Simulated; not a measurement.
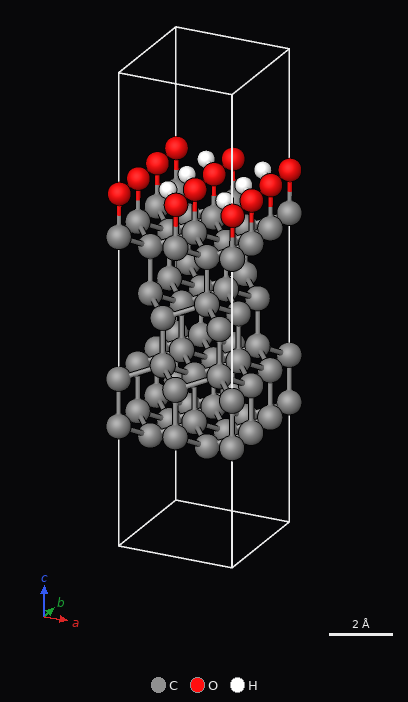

The structure as given in the input (ball-and-stick view of the 2 × 3 repeat of the cell, with the vacuum cut short, seen slightly off an axis). An atom can appear more than once, as a periodic image. Near neighbours in the periodic cell (some may lie outside the picture): C has 3 C at 1.54 Å; C has 4 C at 1.54 Å; C has 3 C at 1.54 Å and 1 O at 1.41 Å; O has 1 C at 1.41 Å and 1 H at 1.00 Å; H has 1 O at 1.00 Å.

C8HO: single-point calculation

System: C8HO (slab, 10 atoms in the cell).
Method: DFT, PBEsol, plane waves, PAW.

The structure derives from an entry of the Crystallography Open Database.

**The input**
```yaml
crystal:
  lattice:
    - [2.5129226041, 0.0, 0.0]
    - [-1.2564613021, 2.1762548129, 0.0]
    - [0.0, 0.0, 26.5483263218]
  atoms:
    - { symbol: C, position: [0.3333333333, 0.6666666667, 0.3201708423] }
    - { symbol: C, position: [0.0, 0.0, 0.3394921423] }
    - { symbol: C, position: [0.0, 0.0, 0.3974560424] }
    - { symbol: C, position: [0.6666666667, 0.3333333333, 0.4167773425] }
    - { symbol: C, position: [0.6668103085, 0.3333298403, 0.4748120342] }
    - { symbol: C, position: [0.3335534269, 0.6666130101, 0.4941152606] }
    - { symbol: C, position: [0.3348939815, 0.6655281916, 0.5521258471] }
    - { symbol: C, position: [0.0026865819, -0.0021276097, 0.5715104662] }
    - { symbol: O, position: [0.017309855, -0.016108919, 0.6246275779], spin: 1.0 }
    - { symbol: H, position: [-0.1985319126, 0.2034793707, 0.6362275825] }
kpoints:
  mp_grid: { grid: [12, 12, 1] }
hamiltonian:
  xc: pbesol
  pseudopotentials: { kind: paw, source: jth }
scf:
  occupations: { method: gaussian, width: 0.05 }
output:
  forces: true
  eigenvalues: true
magnetization:
  spin_polarized: true
efield:
  axis: 3
  dipole_correction: true
  ramp_width: 0.04
accuracy: low
```

Hardware: 2 threads of Arm Neoverse V1, 24 GiB of memory available, shared host.

Run as:
```bash
dft run input.yaml --threads 2 --pin off --max-ram 5120MiB --backend cpu --events-out ev --progress --plain --runs-dir out
```

**What the program printed**
```
Error: inconsistent input (hamiltonian.pseudopotentials.source, hamiltonian.xc, hamiltonian.pseudopotentials.xc_functional): this build's library has no table of `source: jth` for `kind: paw` and the PBEsol files: it has one for `kind: paw` and the PBE files, or for `kind: paw` and the LDA files. Leave `source` out
```

**Outcome**

```json
{"quantity": "outcome", "value": "refused by the program"}
```

**What went wrong**

Settings chosen away from the usual ones: hamiltonian.pseudopotentials set to {"kind": "paw", "source": "jth"}; accuracy set to low; basis.ecutwfc removed. The program refused the input: “inconsistent input (hamiltonian.pseudopotentials.source, hamiltonian.xc, hamiltonian.pseudopotentials.xc_functional): this build's library has no table of `source: jth` for `kind: paw` and the PBEsol files: it has one for `kind: paw` and the PBE files, or for `kind: paw` and the LDA files. Leave `source` out” The input asks for low accuracy.

Time and hardware: the run behind this (10 atoms in its input) lasted 0.02 s of wall time on 2 threads of Arm Neoverse V1. The machine was shared, and the program was a development build.
